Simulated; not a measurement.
# Single-point calculation, with input and output: AlAs

System: AlAs (2 atoms in the cell).
Method: DFT, PBE, paw_fr, spin-orbit coupling.

The structure derives from an entry of the Crystallography Open Database. Figures and captions count atoms from 1; the log counts them from 0 in places.

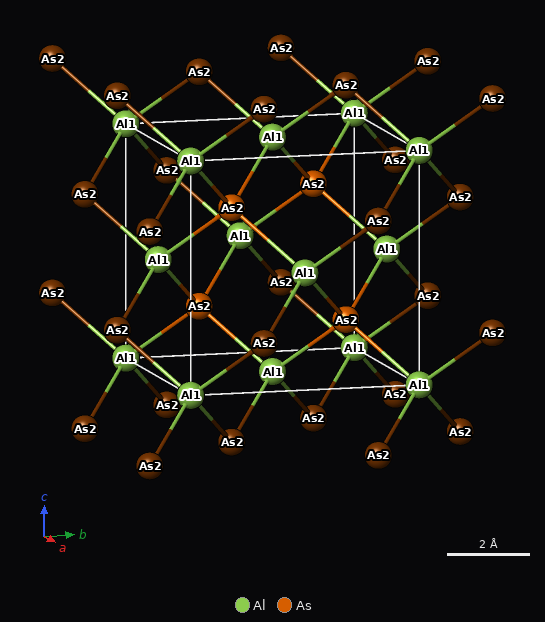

**Figure 1.** The structure as given in the input (ball-and-stick view of the cell 4 times as large as that of the calculation, set on its symmetry axes, seen slightly off an axis; neighbours outside the cell are drawn fainter; atoms are numbered from 1 in the order of the input). Near neighbours in the crystal (not all of them lie inside the picture): Al has 4 As at 2.52 Å; As has 4 Al at 2.52 Å.

## Input file
```yaml
crystal:
  lattice:
    - [0.0, 2.9118003753, 2.9118003753]
    - [2.9118003753, 0.0, 2.9118003753]
    - [2.9118003753, 2.9118003753, 0.0]
  atoms:
    - { symbol: Al, position: [0.0, 0.0, 0.0] }
    - { symbol: As, position: [0.75, 0.75, 0.75] }
basis:
  ecutwfc: "25.7 Ry"
kpoints:
  mp_grid: { grid: [8, 8, 8] }
hamiltonian:
  xc: pbe
  pseudopotentials: { kind: paw_fr }
scf:
  occupations: { method: fixed }
  lower_state_search: standard
output:
  forces: true
  eigenvalues: true
  stress: true
magnetization:
  noncollinear: true
  spin_orbit: true
```

Launched with:
```bash
dft run input.yaml --threads 1 --pin off --max-ram 3072MiB --backend cpu --events-out ev --progress --plain --runs-dir out
```

## The program's output
```
Warning: basis.ecutwfc = 349.6663132609458 eV is below the records' recommended 420 eV, and the density's cutoff is lower with it unless basis.ecutrho_ratio is high enough to keep the records' density cutoff: compare with a run at a higher cutoff
Engine: dft, x86_64-unknown-linux-gnu
Pseudopotentials: kind: paw_fr
Pseudopotential: Al, paw_fr, valence charge 3, recommended cutoff 420 eV (normal), Al.paw#standard-fr
Pseudopotential: As, paw_fr, valence charge 15, recommended cutoff 420 eV (normal), As.paw#standard-fr
Functional definition: PBE
  parameter kappa = 0.804
  parameter beta = 0.06672455060314922
  exchange = pbe_x(kappa = kappa, mu = beta*pi^2/3)
  correlation = pbe_c(beta = beta)
non-collinear run that drives no moment, with spin-orbit: no starting moment large enough to seed its density (crystal.atoms[].spin), no starting occupations that ask for one, no magnetisation constraint and no magnetic field, so the semilocal B_xc is pinned to zero
Crystal: 2 atoms, lattice volume = 49.376 Å³
Basis set: ecut = 349.6663132609458 eV, 725 PW (Γ), exchange–correlation on 54×54×54 points (8 copies of the dense FFT grid, shifted against one another)
Bands: 26, of which v1, the nominal top of the filled ones, is band 18 counted from 1 (17 counted from 0)
Symmetry: 24 space group operations + 24 with time reversal
Magnetic group: BNS 216.75 (UNI 1577), of the structure as read, at distance tolerance 3.7e-5 Å
k-points: 29 of 512 (time reversal used)
Projection manifold: j_resolved (fully-relativistic pseudo-atomic orbitals)
Non-local potential: Al, projectors of the file, l = 0: 2, l = 1: 4, l = 2: 2
Non-local potential: As, projectors of the file, l = 0: 2, l = 1: 4, l = 2: 6, l = 3: 2
PAW form: soft (Blöchl's): semilocal exchange-correlation on the pseudo side does not see the compensation charge
PAW one-centre angular grid: Al, 110 points (default); XC on 64 Gauss nodes
PAW one-centre angular grid: As, 590 points (default); XC on 64 Gauss nodes
Initial density: superposition of atomic densities (chi_scale 0.1, normalization cell, long waves kept (reshape's long-wave potential 0.00 eV rms))
Initial wavefunctions: pseudopotential atomic-orbital guess
Functional: x = pbe(κ = 0.804, μ = 0.2195149727645171), c = pbe(β = 0.06672455060314922)
SCF iter   1: F=—  HF=-5394.812630 eV  |F-HF|=—  |Δ(HF+E_count)|=         —  Δρ=3.32e-2  dr2=6.25e-1  dr2_m=0.00e0 (ungated)  ethr=3.10e-3  |M|=0.00e0 ∫|m|=0.00e0 μB  |m|>n=0.0e0 m-floor=0.0e0 τ_xc=0.0e0  β_m=0.30  ⟨swp⟩=4.7  Hψ=3372  notcnv=0  defer=104
preconditioner: auto → none  [insulator: Δε(μ)=1.423 eV  Ē_g=9.659 eV  n_scr=14 (ndim 8)  ℏωp=14.9 eV  f_vac=0.000  ε∞_Penn≈3.4]
SCF iter   2: F=—  HF=-5394.731182 eV  |F-HF|=—  |Δ(HF+E_count)|=   8.14e-2  Δρ=2.19e-2  dr2=2.17e-1  dr2_m=0.00e0 (ungated)  ethr=3.10e-3  |M|=0.00e0 ∫|m|=0.00e0 μB  |m|>n=0.0e0 m-floor=0.0e0 τ_xc=0.0e0  β_m=0.50  ⟨swp⟩=2.0  Hψ=1094  notcnv=0  defer=108
SCF iter   3: F=—  HF=-5394.708438 eV  |F-HF|=—  |Δ(HF+E_count)|=   2.27e-2  Δρ=5.04e-3  dr2=9.57e-3  dr2_m=0.00e0 (ungated)  ethr=1.21e-3  |M|=0.00e0 ∫|m|=0.00e0 μB  |m|>n=0.0e0 m-floor=0.0e0 τ_xc=0.0e0  β_m=0.53  ⟨swp⟩=2.0  Hψ=772  notcnv=0  defer=110
SCF iter   4: F=—  HF=-5394.708340 eV  |F-HF|=—  |Δ(HF+E_count)|=   9.80e-5  Δρ=9.33e-4  dr2=2.46e-4  dr2_m=0.00e0 (ungated)  ethr=5.31e-5  |M|=0.00e0 ∫|m|=0.00e0 μB  |m|>n=0.0e0 m-floor=0.0e0 τ_xc=0.0e0  β_m=0.56  ⟨swp⟩=2.8  Hψ=1268  notcnv=0  defer=116
SCF iter   5: F=—  HF=-5394.708384 eV  |F-HF|=—  |Δ(HF+E_count)|=   4.39e-5  Δρ=2.38e-4  dr2=1.40e-5  dr2_m=0.00e0 (ungated)  ethr=1.37e-6  |M|=0.00e0 ∫|m|=0.00e0 μB  |m|>n=0.0e0 m-floor=0.0e0 τ_xc=0.0e0  β_m=0.68  ⟨swp⟩=2.3  Hψ=1035  notcnv=0  defer=116
SCF iter   6: F=—  HF=-5394.708393 eV  |F-HF|=—  |Δ(HF+E_count)|=   9.66e-6  Δρ=2.76e-5  dr2=2.29e-7  dr2_m=0.00e0 (ungated)  ethr=7.76e-8  |M|=0.00e0 ∫|m|=0.00e0 μB  |m|>n=0.0e0 m-floor=0.0e0 τ_xc=0.0e0  β_m=0.83  ⟨swp⟩=2.1  Hψ=910  notcnv=0  defer=96
SCF iter   7: F=-5394.708394 eV  HF=-5394.708394 eV  |F-HF|=1.82e-9  |Δ(HF+E_count)|=   3.69e-7  Δρ=1.19e-6  dr2=7.85e-10  dr2_m=0.00e0 (ungated)  ethr=5.56e-10  |M|=0.00e0 ∫|m|=0.00e0 μB  |m|>n=0.0e0 m-floor=0.0e0 τ_xc=0.0e0  ⟨swp⟩=10.1  Hψ=4019  notcnv=0
SCF 1 converged in 7 iterations: F = -5394.708394 eV  dr2 = 7.85e-10
  greatest PAW one-centre occupation: 0.999 electrons in one spin orbital (limit 2), on the As atom at site 1 (counted from 0), in its partial waves of l = 2
SCF converged after 7 iterations
Magnetization: |M| = 0.0000 μB,  M = (+0.0000, +0.0000, +0.0000) μB
Absolute magnetization: 0.0000 μB (∫|m|)
  site 0: m = (+0.0000, +0.0000, +0.0000) μB, |m| = 0.0000 μB  (R = 1.04 Å)
  site 1: m = (+0.0000, +0.0000, +0.0000) μB, |m| = 0.0000 μB  (R = 1.04 Å)
Free energy (F): -5394.708394 eV
Harris-Foulkes:  -5394.708394 eV  (|F-HF|=1.82e-9)
Internal energy: -5394.708394 eV  (E = F + TS)
E sigma→0 (E₀):  -5394.708394 eV
Fermi energy:    5.568381 eV
--- Per-component energies (eV) ---
  E_band       = -280.931890
  E_kinetic    = 124.441029
  E_local      = -2178.876217  (includes V_loc(G=0)·N_el)
  E_nonlocal   = -659.758195
  E_hartree    = 1156.610123
  E_xc         = -118.011287
  E_vxc        = -107.007053  (∫ρ·V_xc dr)
  E_paw        = -2303.490208  (= ΣΔE_a)
  E_vpaw       = 227.048621  (= ΣTr[D̂ρ^β])
  E_aug_tail   = 0.000048  (compensation charges beyond the density's cutoff)
  E_ewald      = -1415.623686
  E_smearing   = -0.000000  (= −TS)
  E_closure    = 0.000000  (closes the sum)
  Σ components = -5394.708394   (vs F -5394.708394, Δ=0.00e0)
--- Forces (eV/Å), atoms counted from 1 ---
  atom   1  Al    -0.00000000    -0.00000000    -0.00000000
  atom   2  As     0.00000000    -0.00000000    -0.00000000
  max |Σ_I F_I| component: 1.69e-16 eV/Å
--- Stress (GPa, compression-positive) ---
       -2.930358       0.000000      -0.000000
        0.000000      -2.930358       0.000000
       -0.000000       0.000000      -2.930358
  P = ⅓ Tr σ = -2.9304 GPa (-29.304 kbar)
--- Band table (eV; the first three rows and the last of 29) ---
  k-point 0: bands = ["-29.3382", "-29.3382", "-29.3382", "-29.3382", "-28.6143", "-28.6143", "-28.6095", "-28.6095", "-28.6095", "-28.6095", "-5.9362", "-5.9362", "5.2789", "5.2789", "5.5684", "5.5684", "5.5684", "5.5684", "6.8714", "6.8714", "9.6124", "9.6124", "9.6464", "9.6464", "9.6464", "9.6464"]
  k-point 1: bands = ["-29.3382", "-29.3382", "-29.3381", "-29.3381", "-28.6142", "-28.6142", "-28.6095", "-28.6095", "-28.6094", "-28.6094", "-5.8000", "-5.8000", "4.0359", "4.0359", "5.2386", "5.2386", "5.4182", "5.4183", "7.7531", "7.7531", "9.8750", "9.8750", "9.9078", "9.9104", "9.9301", "9.9301"]
  k-point 2: bands = ["-29.3382", "-29.3382", "-29.3380", "-29.3380", "-28.6141", "-28.6141", "-28.6096", "-28.6096", "-28.6092", "-28.6092", "-5.4259", "-5.4259", "2.2297", "2.2297", "4.9451", "4.9451", "5.1199", "5.1200", "7.7352", "7.7352", "10.2216", "10.2216", "10.2527", "10.2566", "11.4439", "11.4439"]
  k-point 28: bands = ["-29.3380", "-29.3378", "-29.3378", "-29.3377", "-28.6138", "-28.6135", "-28.6092", "-28.6091", "-28.6091", "-28.6090", "-4.2143", "-4.2128", "0.5785", "0.6451", "2.5436", "2.6702", "2.9345", "2.9409", "9.7636", "9.7678", "10.6203", "10.7389", "10.8685", "10.8821", "11.4457", "11.4467"]
```

## Key numbers

- outcome: converged
- space group (tolerance 0.01 Å): F-43m (216)
- electrons treated: 18
- free energy: −5394.7084 eV
- Fermi energy: 5.568 eV
- gap on the k-point mesh: 1.30 eV
- net moment of the cell: 0.00 μB
- integrated absolute moment: 0.00 μB
- pressure: −2.93 GPa
- largest force (length of the vector): under 0.001 eV/Å
- hardware: 1 thread of Intel Xeon @ 2.50GHz (Skylake/Cascade Lake), 189 GiB of memory available, shared host
- wall time: 10 s
- peak memory: 0.41 GiB

## Notes

Settings chosen away from the usual ones: basis.ecutwfc set to 25.7 Ry (from 420); scf.lower_state_search set to standard; hamiltonian.pseudopotentials set to {"kind": "paw_fr"}; magnetization set to {"noncollinear": true, "spin_orbit": true}. These settings are looser than, or depart from, a standard set-up, so the numbers are not reference values for this system. The program warns: the cutoff is below the recommended one.
